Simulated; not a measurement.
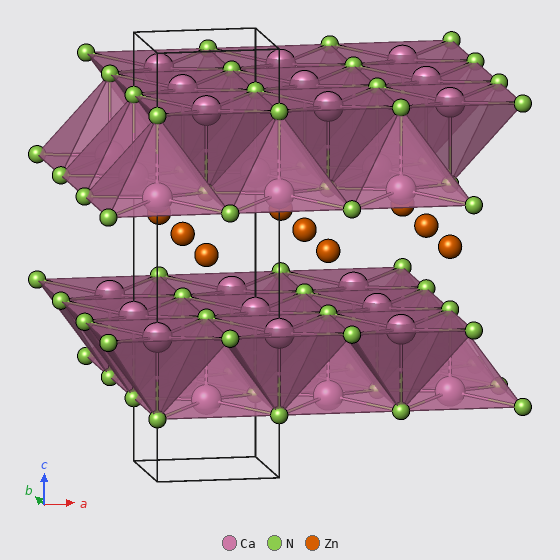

Polyhedra are drawn about Ca (bonds: Ca–N below 2.8 Å); other atoms are plain spheres.

Ca₂ZnN₂ (space group I4/mmm, No. 139): the geometry relaxed with the program, DFT, PBEsol, plane waves, PAW.

Sharing among the drawn polyhedra:

```csv
site,polyhedron,corner-sharing neighbours,edge-sharing,face-sharing,bond (Å)
Ca,CaN5 square pyramid,4,8,0,2.37–2.52
```

They form layers of corner- and edge-sharing square pyramids parallel to (001). Their corner atoms also have Zn as close neighbours (those links are not drawn).

Run time: the PBEsol relaxation behind this (5 atoms in its input) needed 39 s (wall time) on 2 threads of AMD EPYC 7R13 (Zen 3). The host was shared, so the time is rough. The program was a development build.
